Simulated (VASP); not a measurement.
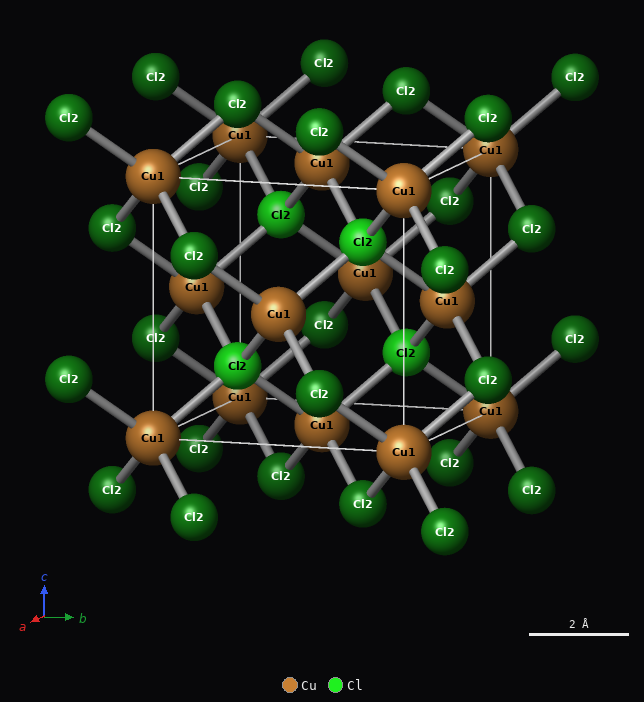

*The structure as given in the input (ball-and-stick view of the cell 4 times as large as that of the calculation, set on its symmetry axes, seen slightly off an axis; neighbours outside the cell are drawn fainter; atoms are numbered from 1 in the order of the input).*

Near neighbours in the crystal (not all of them lie inside the picture): Cu has 4 Cl at 2.34 Å; Cl has 4 Cu at 2.34 Å.

# Geometry relaxation, with input and output: CuCl (part 1 of 2)

- system: CuCl (F-43m, 2 atoms in the cell)
- method: Kohn-Sham DFT of a periodic cell, PBEsol, VASP PAW PBE potentials, recommended, no spin polarisation (VASP 6.6.1)

The structure derives from an entry of the Crystallography Open Database.

OSZICAR
```
N       E                     dE             d eps       ncg     rms          rms(c)
DAV:   1     0.127225947363E+03    0.12723E+03   -0.93981E+03  1235   0.188E+03
DAV:   2     0.575588732570E+01   -0.12147E+03   -0.11327E+03  1267   0.317E+02
DAV:   3    -0.687597714159E+01   -0.12632E+02   -0.12401E+02  1632   0.111E+02
DAV:   4    -0.726356685192E+01   -0.38759E+00   -0.38705E+00  1340   0.186E+01
DAV:   5    -0.728073442715E+01   -0.17168E-01   -0.17166E-01  1826   0.436E+00    0.591E+00
DAV:   6    -0.715116675680E+01    0.12957E+00   -0.28254E+00  1283   0.475E+01    0.348E+00
DAV:   7    -0.703976328926E+01    0.11140E+00   -0.73220E-01  1272   0.259E+01    0.175E+00
DAV:   8    -0.703865191342E+01    0.11114E-02   -0.21712E-02  1958   0.180E+00    0.653E-01
DAV:   9    -0.703739474061E+01    0.12572E-02   -0.69301E-03  1619   0.249E+00    0.580E-02
DAV:  10    -0.703747450551E+01   -0.79765E-04   -0.52747E-04  1858   0.450E-01    0.238E-02
DAV:  11    -0.703750233214E+01   -0.27827E-04   -0.53801E-05  1633   0.830E-02    0.110E-02
DAV:  12    -0.703750023338E+01    0.20988E-05   -0.60378E-06  1988   0.409E-02    0.425E-03
DAV:  13    -0.703750017427E+01    0.59105E-07   -0.78258E-07   691   0.211E-02
   1 F= -.70375002E+01 E0= -.70375002E+01  d E =-.703750E+01
       N       E                     dE             d eps       ncg     rms          rms(c)
DAV:   1    -0.808949115525E+01   -0.10520E+01   -0.15279E+01  1222   0.878E+01    0.890E+00
DAV:   2    -0.763639453171E+01    0.45310E+00   -0.12098E+01  1222   0.979E+01    0.400E+00
DAV:   3    -0.707384920881E+01    0.56255E+00   -0.22811E+00  1227   0.609E+01    0.111E+00
DAV:   4    -0.707254310698E+01    0.13061E-02   -0.25176E-01  1850   0.775E+00    0.923E-01
DAV:   5    -0.706425996771E+01    0.82831E-02   -0.60529E-02  1528   0.779E+00    0.334E-01
DAV:   6    -0.706250496964E+01    0.17550E-02   -0.12788E-02  1518   0.243E+00    0.158E-01
DAV:   7    -0.706222459304E+01    0.28038E-03   -0.12452E-03  1653   0.701E-01    0.605E-02
DAV:   8    -0.706218949785E+01    0.35095E-04   -0.21141E-04  1838   0.389E-01    0.230E-02
DAV:   9    -0.706218855695E+01    0.94090E-06   -0.26248E-05  1554   0.581E-02    0.202E-02
DAV:  10    -0.706218613205E+01    0.24249E-05   -0.59722E-06  1833   0.550E-02    0.599E-03
DAV:  11    -0.706218618099E+01   -0.48949E-07   -0.10378E-06   662   0.166E-02
   2 F= -.70621862E+01 E0= -.70621862E+01  d E =-.246860E-01
       N       E                     dE             d eps       ncg     rms          rms(c)
DAV:   1    -0.706290777156E+01   -0.72164E-03   -0.11294E-02  1222   0.253E+00    0.204E-01
DAV:   2    -0.706243171630E+01    0.47606E-03   -0.56773E-03  1222   0.224E+00    0.707E-02
DAV:   3    -0.706224202253E+01    0.18969E-03   -0.99687E-04  1227   0.106E+00    0.335E-02
DAV:   4    -0.706222768613E+01    0.14336E-04   -0.61568E-05  1635   0.831E-02    0.174E-02
DAV:   5    -0.706222642591E+01    0.12602E-05   -0.13646E-05  1917   0.112E-01    0.552E-03
DAV:   6    -0.706222506344E+01    0.13625E-05   -0.34880E-06  1461   0.469E-02    0.166E-03
DAV:   7    -0.706222504240E+01    0.21044E-07   -0.50995E-07   650   0.728E-03
   3 F= -.70622250E+01 E0= -.70622250E+01  d E =-.247249E-01
```

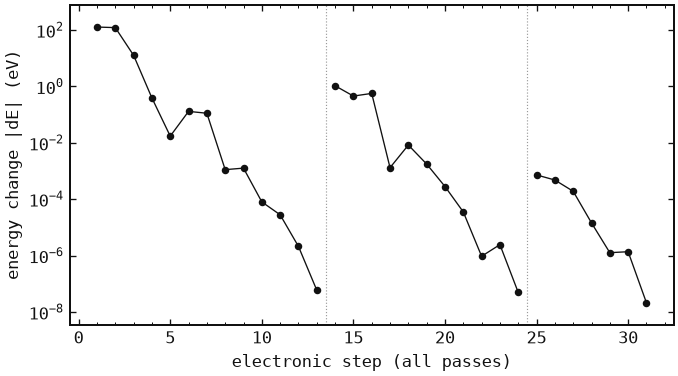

*Convergence of the self-consistent field: energy change |dE| against the electronic step. Each stretch between dotted lines is the SCF of one geometry step of a relaxation.*

The 3 ionic steps take 7 to 13 electronic steps each. The density is held fixed in the first few steps, and dE rises again when its update begins.

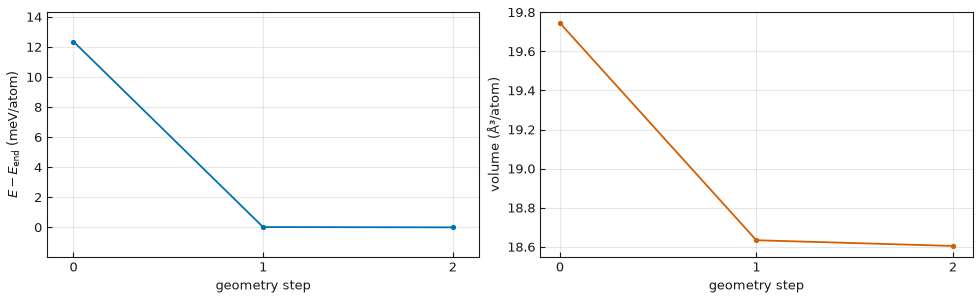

*Progress of the relaxation, step by step (steps are counted from 0).*

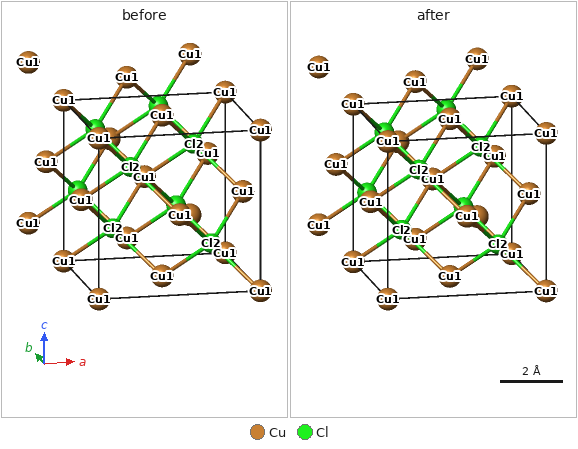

*Before (left) and after (right) the relaxation, at one scale (ball-and-stick view of the cell 4 times as large as that of the calculation, set on its symmetry axes, repeated 1 × 2 × 1, seen slightly off an axis).*

The atoms keep their places relative to the cell (all moves are under 0.005 Å). The drawn cell changes as follows: a = b = c 5.406 → 5.300 Å (−2.0 %); the volume changes by −5.8 %. Among the contacts that change: Cu1–Cl2 2.341 → 2.295 Å. The space group stays F-43m (No. 216). The energy falls by 12.4 meV per atom in 2 geometry steps. All forces vanish by symmetry, so only the cell relaxes. (Atoms are counted from 1 in the order of the input.)

Parts of OUTCAR
```
SYSTEM = CuCl
   EDIFF = 1E-6
   EDIFFG = -0.01
   ENCUT = 600
   GGA = PS
   IBRION = 2
   ISIF = 3
   ISMEAR = 0
   LASPH = .TRUE.
   LREAL = .FALSE.
   NELM = 80
   NSW = 90
   PREC = Accurate

 ion  position               nearest neighbor table
   1  0.000  0.000  0.000-   2 2.34   2 2.34   2 2.34   2 2.34
   2  0.250  0.250  0.250-   1 2.34   1 2.34   1 2.34   1 2.34

  LATTYP: Found a face centered cubic cell.
 ALAT       =     5.4057000000

  Lattice vectors:

 A1 = (   0.0000000000,   2.7028500000,   2.7028500000)
 A2 = (   2.7028500000,   0.0000000000,   2.7028500000)
 A3 = (   2.7028500000,   2.7028500000,   0.0000000000)

Analysis of symmetry for initial positions (statically):
=====================================================================
 Subroutine PRICEL returns:
 Original cell was already a primitive cell.

 Routine SETGRP: Setting up the symmetry group for a
 face centered cubic supercell.

 Subroutine GETGRP returns: Found 24 space group operations
 (whereof 24 operations were pure point group operations)
 out of a pool of 48 trial point group operations.

The static configuration has the point symmetry T_d .

Analysis of symmetry for dynamics (positions and initial velocities):
=====================================================================
 Subroutine PRICEL returns:
 Original cell was already a primitive cell.

 Routine SETGRP: Setting up the symmetry group for a
 face centered cubic supercell.

 Subroutine GETGRP returns: Found 24 space group operations
 (whereof 24 operations were pure point group operations)
 out of a pool of 48 trial point group operations.

The dynamic configuration has the point symmetry T_d .

 Subroutine INISYM returns: Found 24 space group operations
 (whereof 24 operations are pure point group operations),
 and found     1 'primitive' translations

----------------------------------------------------------------------------------------

                                     Primitive cell

  volume of cell :      39.4908

  direct lattice vectors                    reciprocal lattice vectors
     0.000000000  2.702850000  2.702850000    -0.184989918  0.184989918  0.184989918
     2.702850000  0.000000000  2.702850000     0.184989918 -0.184989918  0.184989918
     2.702850000  2.702850000  0.000000000     0.184989918  0.184989918 -0.184989918

  length of vectors
     3.822407127  3.822407127  3.822407127     0.320411937  0.320411937  0.320411937

  position of ions in fractional coordinates (direct lattice)
     0.000000000  0.000000000  0.000000000
     0.250000000  0.250000000  0.250000000

  ion indices of the primitive-cell ions
   primitive index   ion index
                 1           1
                 2           2

----------------------------------------------------------------------------------------

 KPOINTS: k-points

Automatic generation of k-mesh.
 Grid dimensions read from file:
 generate k-points for:   10   10   10

 Generating k-lattice:

  Cartesian coordinates                     Fractional coordinates (reciprocal lattice)
    -0.018498992  0.018498992  0.018498992     0.100000000  0.000000000  0.000000000
     0.018498992 -0.018498992  0.018498992     0.000000000  0.100000000  0.000000000
     0.018498992  0.018498992 -0.018498992     0.000000000  0.000000000  0.100000000

  Length of vectors
     0.032041194  0.032041194  0.032041194

  Shift w.r.t. Gamma in fractional coordinates (k-lattice)
     0.000000000  0.000000000  0.000000000

 Subroutine IBZKPT returns following result:
 ===========================================

 Found     47 irreducible k-points:

 Following reciprocal coordinates:
            Coordinates               Weight
  0.000000  0.000000  0.000000      1.000000
  0.100000  0.000000  0.000000      8.000000
  0.200000  0.000000  0.000000      8.000000
  0.300000  0.000000  0.000000      8.000000
  0.400000  0.000000  0.000000      8.000000
  0.500000  0.000000  0.000000      4.000000
  0.100000  0.100000  0.000000      6.000000
  0.200000  0.100000  0.000000     24.000000
  0.300000  0.100000  0.000000     24.000000
  0.400000  0.100000  0.000000     24.000000
  0.500000  0.100000  0.000000     24.000000
 -0.400000  0.100000  0.000000     24.000000
 -0.300000  0.100000  0.000000     24.000000
 -0.200000  0.100000  0.000000     24.000000
 -0.100000  0.100000  0.000000     12.000000
  0.200000  0.200000  0.000000      6.000000
  0.300000  0.200000  0.000000     24.000000
  0.400000  0.200000  0.000000     24.000000
  0.500000  0.200000  0.000000     24.000000
 -0.400000  0.200000  0.000000     24.000000
 -0.300000  0.200000  0.000000     24.000000
 -0.200000  0.200000  0.000000     12.000000
  0.300000  0.300000  0.000000      6.000000
  0.400000  0.300000  0.000000     24.000000
 [... further k-points ...]
   k-points           NKPTS =     47   k-points in BZ     NKDIM =     47   number of bands    NBANDS=     13
   number of dos      NEDOS =    301   number of ions     NIONS =      2
   total plane-waves  NPLWV =  32768
   dimension x,y,z NGX =    32 NGY =   32 NGZ =   32
   dimension x,y,z NGXF=    64 NGYF=   64 NGZF=   64
   ions per type =               1   1
   NGX,Y,Z   is equivalent  to a cutoff of  13.92, 13.92, 13.92 a.u.
   NGXF,Y,Z  is equivalent  to a cutoff of  27.84, 27.84, 27.84 a.u.
 SYSTEM =  CuCl
   PREC   = accura    normal or accurate (medium, high low for compatibility)
   ISTART =      0    job   : 0-new  1-cont  2-samecut
   ICHARG =      2    charge: 1-file 2-atom 10-const
   ISPIN  =      1    spin polarized calculation?
   LNONCOLLINEAR =      F non collinear calculations
   LSORBIT =      F    spin-orbit coupling
   LASPH  =      T    aspherical Exc in radial PAW
   ENCUT  =  600.0 eV  44.10 Ry    6.64 a.u.   7.63  7.63  7.63*2*pi/ulx,y,z
   NELM   =     80;   NELMIN=  2; NELMDL= -5     # of ELM steps
   EDIFF  = 0.1E-05   stopping-criterion for ELM
   LREAL  =      F    real-space projection
   EDIFFG = -.1E-01   stopping-criterion for IOM
   NSW    =     90    number of steps for IOM
   IBRION =      2    ionic relax: 0-MD 1-quasi-New 2-CG
   NFREE  =      1    steps in history (QN), initial steepest desc. (CG)
   ISIF   =      3    stress and relaxation
   ISYM   =      2    0-nonsym 1-usesym 2-fastsym
   POTIM  = 0.5000    time-step for ionic-motion
   TEBEG  =    0.0;   TEEND  =   0.0 temperature during run
   PSTRESS=    0.0 pullay stress
   NELECT =      18.0000    total number of electrons
   NUPDOWN=      -1.0000    fix difference up-down
   EMIN   =  10.00;   EMAX   =-10.00  energy-range for DOS
   EFERMI =   0.00;   METHOD = LEGACY
   ISMEAR =     0;   SIGMA  =   0.03  broadening in eV -4-tet -1-fermi 0-gaus
   EFERMI_NEDOS =   21; number of points for ismear=-14 and -15
   IALGO  =     38    algorithm
   IMIX   =      4    mixing-type and parameters
     AMIX     =   0.40;   BMIX     =  1.00
     AMIX_MAG =   1.60;   BMIX_MAG =  1.00
  volume/ion in A,a.u.               =      19.75       133.25
  Fermi-wavevector in a.u.,A,eV,Ry     =   1.259893  2.380853 21.596947  1.587331
  Thomas-Fermi vector in A             =   2.393430
   LORBIT       =      0    0 simple, 1 ext, 2 COOP (PROOUT), +10 PAW based schemes
   GGA     = PS    functional components
   LHFCALC =     F    Hartree Fock is set to
   AEXX    =    0.0000 exact exchange contribution
   IVDW    =     0    specifies the selected vdW correction
   LEPSILON=     F    determine dielectric tensor
   LRPA    =     F    only Hartree local field effects (RPA)
 conjugate gradient relaxation of ions
 non-spin polarized calculation
 Gauss-broadening in eV      SIGMA  =   0.03
  energy-cutoff  :      600.00
  volume of cell :       39.49
 maximum number of plane-waves:      1363
   NGX = 15   NGY = 15   NGZ = 15
```

Timing: the PBEsol cell relaxation behind this (2 atoms in its input) needed 23 s on one MPI rank of Intel Xeon 6975P-C (Granite Rapids). Launch command: `mpirun -np 1 vasp_std > vasp.out`. The host was shared with other jobs, which can slow a run.
